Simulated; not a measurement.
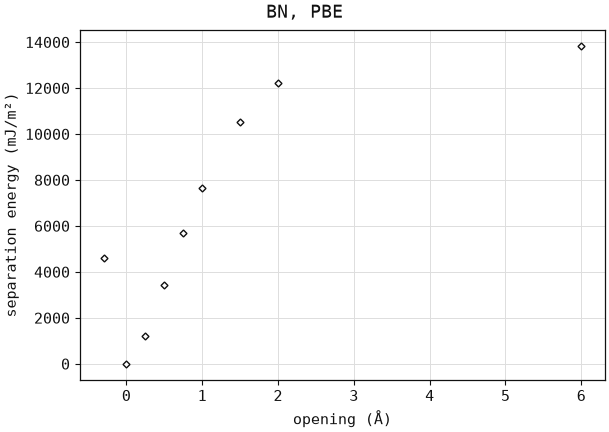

The picture above shows the separation energy against opening for BN, space group F-43m (No. 216).

Starting cell:
```xyz
12
Lattice="1.8123 -1.8123 0.0000 1.8123 0.0000 -1.8123 7.2494 7.2494 7.2494" Properties=species:S:1:pos:R:3 pbc="T T T"
B     4.6817    1.0570    2.8693
B     2.8693    1.0570    1.0570
B     6.4940    2.8693    2.8693
B    10.1187    4.6817    4.6817
B     6.4940    4.6817    4.6817
B     2.8693   -0.7554   -0.7554
N     5.5878    1.9631    1.9631
N     1.9631    1.9631    1.9631
N     5.5878    3.7755    3.7755
N     9.2125    5.5878    5.5878
N     5.5878    5.5878    5.5878
N     1.9631    0.1508    0.1508
```

Computed with an electronic-structure code: rigid opening of a crystal across a plane by lengthening cell vector c along the normal, one cut a cell, unrelaxed, by plane-wave density functional theory with PAW datasets, free energies less that of the undisturbed cell; scalar-relativistic. Level: PBE, no spin polarisation.

```tsv
setting	value
wave cutoff	420 eV
k mesh	10×10×2
occupations	Gaussian
smearing width	0.05 eV
k shift	(0, 0, 0) (mesh steps)
start	relaxed
height of the cut	0 (fraction of cell vector c)
```

The points at opening −0.15 Å, 3.00 Å and 4.50 Å are left out of the plot. What values does the calculation give there?

```json
{"opening (Å)": "-0.15", "separation energy (mJ/m²)": "855.4"}
{"opening (Å)": "3.00", "separation energy (mJ/m²)": "13522.1"}
{"opening (Å)": "4.50", "separation energy (mJ/m²)": "13784.0"}
```

Caveats: gap closes along the scan on a mesh chosen for the insulator; no spin polarisation, a magnetic state may lie lower.

Timing: 12 of the runs behind this (PBE single point; inputs of 12 atoms) took 1.9 to 10 s of wall time each (median 2.5 s), on 2 threads of Intel Xeon Platinum 8488C (Sapphire Rapids). Launch command: `dft run input.yaml --threads 2 --pin off --max-ram 5120MiB --backend cpu --events-out ev --progress --plain --runs-dir out`. The hosts were shared, and the program was a development build.
